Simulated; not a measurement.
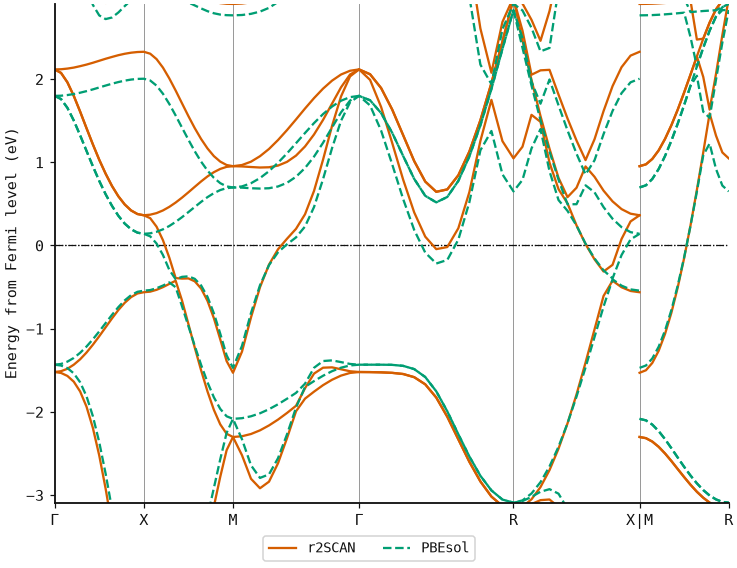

Band structures of CsCl-type TiAl, space group Pm-3m (No. 221), 2 atoms in the cell (cubic a = 3.179 Å), by two methods on the same cell. Each is counted from its own Fermi level.

How do the methods compare?

Both give a metal. Levels within 1 eV of the Fermi level in either run differ by 0.17 eV on average and by 0.40 eV at most (between M and R). Filled levels 1 to 5 eV under it lie 0.12 eV deeper on average in r2SCAN than in PBEsol.

Settings. r2SCAN: built-in PAW, no spin polarisation, no spin-orbit coupling, 5×5×5 k mesh, 500 eV cutoff, Fermi-Dirac smearing of 0.05 eV. PBEsol: built-in PAW, no spin polarisation, no spin-orbit coupling, 8×8×8 k mesh, 420 eV cutoff, Fermi-Dirac smearing of 0.05 eV.

The PAW data sets were made with another functional. The usual form of TiAl is tetragonal (L1₀). r2SCAN: the k mesh is coarse, so the values aren't converged.

Wall-clock times with 2 atoms in the input: PBEsol band structure, 1.3 s; r2SCAN band structure, 1.4 s. They ran on 2 threads of Arm Neoverse V2. This isn't a like-for-like benchmark. The hosts were shared, and the program was a development build.
